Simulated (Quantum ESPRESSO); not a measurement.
# HfO2: band-structure run (part 3 of 3)

Continued. System: HfO2 (12 atoms in the cell). Method: Kohn-Sham DFT of a periodic cell, LDA, GBRV 1.5 LDA, no spin polarisation (Quantum ESPRESSO 7.5); cutoff 612.26 eV, 5×5×5 k-mesh, fermi-dirac of 0.05 eV. The structure derives from an entry of the Crystallography Open Database.

Geometry of the input (Å; fractional positions):
```
5.1180  0.0000  0.0000
0.0000  5.1857  0.0000
-0.8587  0.0000  5.2139
Hf 0.2755  0.4603  0.7080
Hf 0.7245  0.9603  0.7920
Hf 0.7245  0.5397  0.2920
Hf 0.2755  0.0397  0.2080
O  0.0742  0.1684  0.8467
O  0.9258  0.6684  0.6533
O  0.9258  0.8316  0.1533
O  0.0742  0.3316  0.3467
O  0.4487  0.7419  0.9801
O  0.5513  0.2419  0.5199
O  0.5513  0.2581  0.0199
O  0.4487  0.7581  0.4801
```

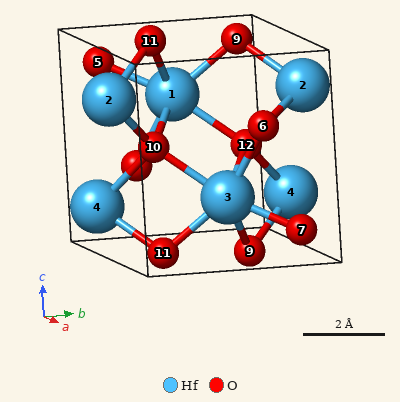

**Figure 1.** The input geometry (ball-and-stick view of the cell of the calculation, seen slightly off an axis; atoms are numbered from 1 in the order of the input).

What the program printed, continued
```
   -49.8728 -49.8636 -49.8614 -49.8543 -18.9323 -18.8425 -18.8309 -18.7806
   -18.7031 -18.6526 -18.6371 -18.6138 -18.5400 -18.5385 -18.5018 -18.4991
    -6.8735  -5.8479  -5.8431  -5.8354  -5.7325  -5.2430  -5.2253  -5.1327
     4.7661   5.2952   5.8691   5.9074   5.9407   6.0233   6.7866   6.8554
     7.0705   7.4410   7.5944   8.0882   8.1008   8.2143   8.6664   8.9100
     8.9936   9.0598   9.0973   9.5329   9.6978   9.8073   9.8688  10.2976
    14.4039  15.3875  15.4576  15.5416  16.0718  16.2391  16.2972  16.7482
    17.4727  17.4861  17.6744  17.8195  18.2782  18.4854

          k = 0.4000 0.0000 0.2622 (  4766 PWs)   bands (ev):

   -49.8698 -49.8646 -49.8633 -49.8544 -18.9008 -18.8274 -18.8109 -18.7928
   -18.7356 -18.6737 -18.6691 -18.5908 -18.5338 -18.5324 -18.5081 -18.5026
    -6.6960  -5.9187  -5.8413  -5.7662  -5.7651  -5.3828  -5.2442  -5.1579
     5.0664   5.3144   5.9328   6.0156   6.0647   6.0962   6.8296   6.9007
     7.1674   7.2826   7.2997   7.9128   7.9687   8.4490   8.6424   8.8165
     8.8972   9.0579   9.1751   9.3068   9.5203   9.5534   9.9160  10.3247
    14.4160  15.1480  15.5798  15.6063  16.0869  16.1613  16.5722  16.6223
    17.4335  17.4843  17.6535  17.9500  18.4651  18.6638

          k = 0.4000 0.0000 0.4585 (  4759 PWs)   bands (ev):

   -49.8672 -49.8665 -49.8627 -49.8557 -18.8918 -18.8320 -18.8181 -18.8159
   -18.7309 -18.7172 -18.6722 -18.5993 -18.5253 -18.5249 -18.4770 -18.4738
    -6.3977  -6.2153  -5.8324  -5.7280  -5.6589  -5.4367  -5.2811  -5.2736
     5.4647   5.7745   5.7784   6.1172   6.1253   6.2913   6.6509   6.8385
     6.8917   7.0578   7.5292   7.9022   8.0933   8.4163   8.5844   8.5844
     8.8587   8.9021   9.0446   9.3054   9.3429   9.5990   9.7961  10.0761
    14.5629  14.8425  15.6633  15.8302  15.9386  16.1988  16.4507  16.8053
    17.1242  17.2764  18.0110  18.2019  18.4066  19.0039

          k = 0.4000 0.0000-0.3268 (  4763 PWs)   bands (ev):

   -49.8711 -49.8642 -49.8586 -49.8581 -18.9005 -18.8967 -18.8300 -18.8009
   -18.7328 -18.6721 -18.6410 -18.6300 -18.5306 -18.5283 -18.4708 -18.4396
    -6.5927  -6.1174  -5.8316  -5.7245  -5.5194  -5.4594  -5.3128  -5.2596
     5.5081   5.6537   5.6550   6.1132   6.2095   6.3960   6.4550   6.5260
     7.0762   7.1802   7.7124   8.0928   8.1434   8.1595   8.5018   8.7071
     8.9807   9.0525   9.1443   9.2191   9.2445   9.5814   9.7554  10.0075
    14.6726  14.8230  15.7015  15.7854  16.0715  16.0907  16.4623  16.6194
    16.8043  17.5100  18.1359  18.2159  18.6060  18.6609

          k = 0.4000 0.0000-0.1304 (  4773 PWs)   bands (ev):

   -49.8733 -49.8622 -49.8611 -49.8556 -18.9345 -18.8728 -18.8340 -18.8086
   -18.6924 -18.6723 -18.6391 -18.6006 -18.5343 -18.5209 -18.5059 -18.4543
    -6.8415  -5.9442  -5.8283  -5.7775  -5.6587  -5.2956  -5.2542  -5.1617
     5.0122   5.3513   5.8169   5.9191   5.9241   6.1110   6.5898   7.0117
     7.0633   7.3830   7.9527   7.9816   8.0647   8.1866   8.5910   8.8862
     8.9711   9.0437   9.1631   9.4844   9.4878   9.5804   9.7135  10.3079
    14.5468  15.1517  15.5294  15.7190  16.0126  16.2701  16.3137  16.4177
    17.2952  17.6139  17.8343  17.9593  18.3674  18.4818

          k = 0.4000 0.1974 0.0659 (  4769 PWs)   bands (ev):

   -49.8718 -49.8644 -49.8608 -49.8552 -18.9233 -18.8513 -18.8205 -18.7960
   -18.7158 -18.6930 -18.6062 -18.5920 -18.5567 -18.5271 -18.5090 -18.4833
    -6.7831  -5.9041  -5.8290  -5.8022  -5.7469  -5.3127  -5.2326  -5.1568
     4.9658   5.4097   5.8335   6.0252   6.0690   6.2676   6.5980   6.9148
     7.0223   7.3287   7.7505   7.8874   8.1381   8.2463   8.4818   8.7027
     8.8090   9.1930   9.2422   9.3985   9.5860   9.7466   9.7686  10.1252
    14.5973  15.1187  15.5560  15.6871  16.0651  16.3328  16.4718  16.6407
    17.0693  17.2763  17.7987  18.2286  18.2948  18.4850

          k = 0.4000 0.1974 0.2622 (  4761 PWs)   bands (ev):

   -49.8691 -49.8649 -49.8627 -49.8555 -18.9078 -18.8659 -18.8336 -18.7654
   -18.7301 -18.7120 -18.6098 -18.5782 -18.5482 -18.5273 -18.5086 -18.4898
    -6.6307  -5.9831  -5.9630  -5.8357  -5.5999  -5.3438  -5.2635  -5.1715
     5.1911   5.4911   5.9519   6.0601   6.1230   6.3449   6.6899   6.8545
     7.0272   7.2139   7.5804   7.6892   8.3106   8.3471   8.5388   8.6804
     8.8040   8.9679   9.1726   9.2270   9.3727   9.5796   9.8117  10.1594
    14.5290  15.2346  15.2918  15.8759  16.0308  16.2130  16.5568  16.6215
    17.1701  17.3909  17.6397  18.1758  18.3549  18.7135

          k = 0.4000 0.1974 0.4585 (  4758 PWs)   bands (ev):

   -49.8672 -49.8656 -49.8628 -49.8566 -18.9226 -18.8754 -18.8679 -18.8466
   -18.6831 -18.6679 -18.6296 -18.5731 -18.5309 -18.5200 -18.4839 -18.4717
    -6.4047  -6.2766  -6.0325  -5.8526  -5.4196  -5.3517  -5.2959  -5.1847
     5.5651   5.7758   5.8823   6.1028   6.1980   6.3678   6.5411   6.8702
     7.0333   7.2574   7.5725   7.7885   8.1351   8.2220   8.4641   8.5849
     8.7542   8.8673   9.0265   9.1484   9.2958   9.6239   9.7980   9.9432
    14.5803  14.8895  15.5263  15.8106  16.0384  16.0557  16.5721  16.7999
    16.9708  17.2358  17.7752  18.0764  18.4591  18.7543

          k = 0.4000 0.1974-0.3268 (  4762 PWs)   bands (ev):

   -49.8703 -49.8644 -49.8593 -49.8581 -18.9362 -18.9053 -18.8946 -18.8229
   -18.6998 -18.6298 -18.6136 -18.5899 -18.5388 -18.5186 -18.4731 -18.4448
    -6.6005  -6.1700  -5.9983  -5.8465  -5.4430  -5.3334  -5.2411  -5.1785
     5.5283   5.6994   5.8534   6.1369   6.1561   6.3851   6.5081   6.6776
     7.0641   7.4665   7.6287   7.8308   8.1191   8.1864   8.4125   8.7485
     8.8216   8.9333   8.9983   9.1198   9.4236   9.5291   9.7399   9.9116
    14.7097  14.8373  15.5856  15.7744  15.9335  16.0867  16.5756  16.6743
    16.9297  17.1736  17.8480  18.0665  18.4886  18.6155

          k = 0.4000 0.1974-0.1304 (  4749 PWs)   bands (ev):

   -49.8723 -49.8636 -49.8602 -49.8561 -18.9445 -18.8807 -18.8706 -18.7832
   -18.7349 -18.6545 -18.5989 -18.5854 -18.5502 -18.5047 -18.5022 -18.4585
    -6.7824  -5.9956  -5.9063  -5.8091  -5.6111  -5.3493  -5.1773  -5.1487
     5.2113   5.3783   5.8798   5.9901   6.0582   6.2841   6.6874   6.7721
     6.9321   7.4364   7.8781   7.9630   8.0883   8.3487   8.4269   8.7789
     8.8590   9.0410   9.1835   9.2228   9.4112   9.5876   9.7338  10.1350
    14.6829  15.2362  15.2758  15.7821  16.0915  16.2547  16.3494  16.5285
    17.1350  17.3770  17.6179  18.1218  18.2561  18.6408

          k = 0.4000 0.3948 0.0659 (  4767 PWs)   bands (ev):

   -49.8692 -49.8664 -49.8593 -49.8572 -18.8988 -18.8733 -18.8240 -18.7915
   -18.7580 -18.6936 -18.6141 -18.5860 -18.5385 -18.5246 -18.4969 -18.4781
    -6.5369  -6.2064  -5.7410  -5.7320  -5.6506  -5.4940  -5.2468  -5.2143
     5.4069   5.7734   5.9420   6.1163   6.2403   6.3214   6.4537   6.7646
     7.1079   7.2714   7.6711   7.7048   8.0992   8.2152   8.4968   8.6755
     8.8095   8.8482   9.1330   9.2446   9.4618   9.5875   9.7162   9.8469
    14.9732  15.1015  15.5234  15.6947  16.1813  16.4046  16.5459  16.6313
    16.8095  16.9413  18.0590  18.2363  18.2776  18.3890

          k = 0.4000 0.3948 0.2622 (  4753 PWs)   bands (ev):

   -49.8674 -49.8659 -49.8608 -49.8580 -18.9130 -18.8974 -18.8537 -18.8223
   -18.6973 -18.6688 -18.6014 -18.5790 -18.5391 -18.5240 -18.4968 -18.4819
    -6.4539  -6.2120  -5.9954  -5.9149  -5.4153  -5.3609  -5.2521  -5.2174
     5.5232   5.9218   5.9592   6.1707   6.2086   6.3259   6.5649   6.7335
     7.1815   7.3247   7.5451   7.7322   8.0314   8.2326   8.5374   8.6392
     8.7804   8.8699   8.9297   9.0975   9.3555   9.4867   9.6755   9.8464
    14.8382  15.1694  15.4355  15.7149  16.0540  16.2780  16.4621  16.7035
    16.8043  17.1176  17.8840  18.0857  18.4640  18.6435

          k = 0.4000 0.3948 0.4585 (  4750 PWs)   bands (ev):

   -49.8664 -49.8653 -49.8616 -49.8588 -18.9507 -18.9332 -18.9046 -18.8946
   -18.6252 -18.6048 -18.5840 -18.5489 -18.5324 -18.5247 -18.4855 -18.4744
    -6.4180  -6.3680  -6.1412  -6.0343  -5.2465  -5.2414  -5.2152  -5.1449
     5.7216   5.8578   6.0984   6.1550   6.2386   6.3588   6.6210   6.7300
     7.3979   7.5538   7.6193   7.7430   7.8745   8.0710   8.1659   8.4603
     8.7177   8.7662   8.9907   9.1080   9.3001   9.4934   9.6433   9.7815
    14.7604  14.9463  15.5292  15.7275  15.8317  16.0500  16.4604  16.6392
    16.9226  17.3225  17.4752  17.7795  18.6200  18.7011

          k = 0.4000 0.3948-0.3268 (  4752 PWs)   bands (ev):

   -49.8681 -49.8657 -49.8595 -49.8588 -18.9652 -18.9524 -18.9172 -18.8894
   -18.6357 -18.6006 -18.5593 -18.5523 -18.5318 -18.5186 -18.4753 -18.4599
    -6.5526  -6.3821  -6.0749  -6.0097  -5.3000  -5.2448  -5.1326  -5.1050
     5.6691   5.8617   5.9435   6.1483   6.2752   6.4126   6.5944   6.8704
     7.1968   7.4318   7.5573   7.8075   7.9352   8.0015   8.2768   8.6147
     8.8012   8.8379   9.0660   9.1062   9.3712   9.4527   9.6262   9.6924
    14.8152  14.8957  15.5397  15.6859  15.8987  16.0084  16.4222  16.5086
    17.1074  17.2704  17.4378  17.6584  18.5336  18.6457

          k = 0.4000 0.3948-0.1304 (  4755 PWs)   bands (ev):

   -49.8695 -49.8663 -49.8589 -49.8574 -18.9462 -18.9213 -18.8746 -18.8328
   -18.7033 -18.6393 -18.5901 -18.5598 -18.5297 -18.5168 -18.4856 -18.4670
    -6.5975  -6.3001  -5.9050  -5.8626  -5.4565  -5.3708  -5.1696  -5.1475
     5.5350   5.7703   5.9284   6.1174   6.2379   6.3220   6.4880   6.6159
     7.1116   7.4783   7.6495   7.8723   8.0064   8.1013   8.5049   8.7125
     8.7765   9.0510   9.1373   9.1729   9.4130   9.4739   9.5759   9.7413
    14.9300  15.0636  15.4698  15.7164  16.1036  16.1641  16.4840  16.6436
    16.8334  17.1537  17.7064  17.9586  18.3405  18.4834

     the Fermi energy is    12.9692 ev

!    total energy              =    -894.67248502 Ry
     estimated scf accuracy    <          1.4E-10 Ry
     smearing contrib. (-TS)   =      -0.00000000 Ry
     internal energy E=F+TS    =    -894.67248502 Ry

     The total energy is F=E-TS. E is the sum of the following terms:
     one-electron contribution =    -139.75546754 Ry
     hartree contribution      =     124.21815354 Ry
     xc contribution           =    -359.36190464 Ry
     ewald contribution        =    -519.77326638 Ry

     convergence has been achieved in  11 iterations

     negative rho (up, down):  4.568E-01 0.000E+00

     Forces acting on atoms (cartesian axes, Ry/au):

     atom    1 type  1   force =     0.00588049   -0.00347126   -0.00122188
     atom    2 type  1   force =    -0.00588049   -0.00347126    0.00122188
     atom    3 type  1   force =    -0.00588049    0.00347126    0.00122188
     atom    4 type  1   force =     0.00588049    0.00347126   -0.00122188
     atom    5 type  2   force =    -0.01454718   -0.00755991   -0.00045114
     atom    6 type  2   force =     0.01454718   -0.00755991    0.00045114
     atom    7 type  2   force =     0.01454718    0.00755991    0.00045114
     atom    8 type  2   force =    -0.01454718    0.00755991   -0.00045114
     atom    9 type  2   force =     0.00048851    0.00151353   -0.00307309
     atom   10 type  2   force =    -0.00048851    0.00151353    0.00307309
     atom   11 type  2   force =    -0.00048851   -0.00151353    0.00307309
     atom   12 type  2   force =     0.00048851   -0.00151353   -0.00307309

     Total force =     0.036281     Total SCF correction =     0.000028

     Computing stress (Cartesian axis) and pressure

     negative rho (up, down):  4.568E-01 0.000E+00
          total   stress  (Ry/bohr**3)                   (kbar)     P=      -92.26
  -0.00062132   0.00000000  -0.00002955          -91.40        0.00       -4.35
   0.00000000  -0.00067626   0.00000000            0.00      -99.48        0.00
  -0.00002955   0.00000000  -0.00058388           -4.35        0.00      -85.89

=------------------------------------------------------------------------------=
   JOB DONE.
=------------------------------------------------------------------------------=
```

File pp_potential.out
```
This program is part of the open-source Quantum ESPRESSO suite
     for quantum simulation of materials; please cite
         "P. Giannozzi et al., J. Phys.:Condens. Matter 21 395502 (2009);
         "P. Giannozzi et al., J. Phys.:Condens. Matter 29 465901 (2017);
         "P. Giannozzi et al., J. Chem. Phys. 152 154105 (2020);
          URL
     in publications or presentations arising from this work. More details at

     ./tmp/pwscf.save/

     IMPORTANT: XC functional enforced from input :
     Exchange-correlation= PZ
                           (   1   1   0   0   0   0   0)
     Any further DFT definition will be discarded
     Please, verify this is what you really want

     G-vector sticks info
     --------------------
     sticks:   dense  smooth     PW     G-vecs:    dense   smooth      PW
     Sum        2717    1361    389               107713    38075    5809

     Using Slab Decomposition

     Check: negative core charge=   -0.000003

     negative rho (up, down):  4.568E-01 0.000E+00

     Calling punch_plot, plot_num =  11
     Writing data to file  potential.dat
     Reading data from file  potential.dat

     Writing data to be plotted to file potential.cube
     Plot Type: 3D                     Output format: Gaussian cube

=------------------------------------------------------------------------------=
   JOB DONE.
=------------------------------------------------------------------------------=
```

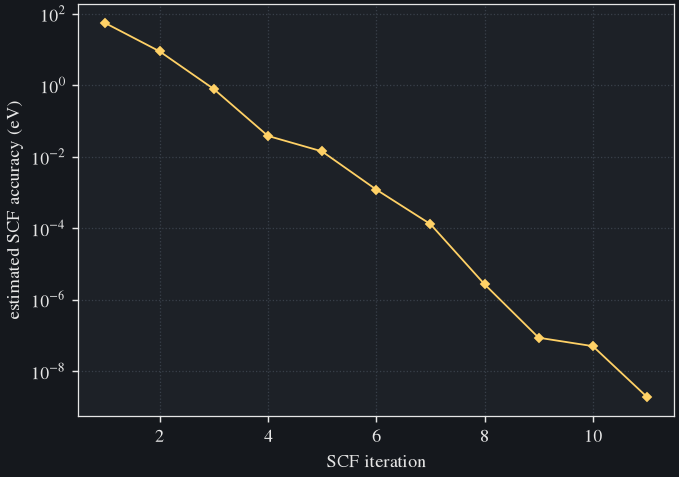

**Figure 2.** Convergence of the self-consistent field: estimated SCF accuracy against the iteration. The field takes 11 iterations in all.

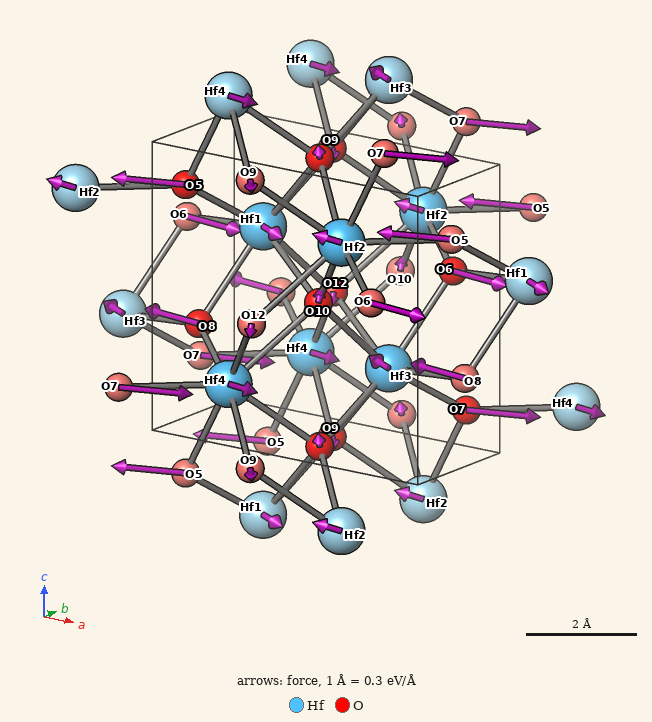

**Figure 3.** Forces on the atoms as pink arrows (ball-and-stick view of the cell of the calculation, seen slightly off an axis; neighbours outside the cell are drawn fainter; atoms are numbered from 1 in the order of the input). The largest act on O5, O6, O7, O8 (0.42 eV/Å); all 4 Hf atoms (0.18 eV/Å). The geometry is not a stationary point of this energy.

Cost: the LDA band structure behind this (12 atoms in its input) needed 13 min (wall time) on one thread of Arm Neoverse V1. The host was shared with other jobs, which can slow a run.
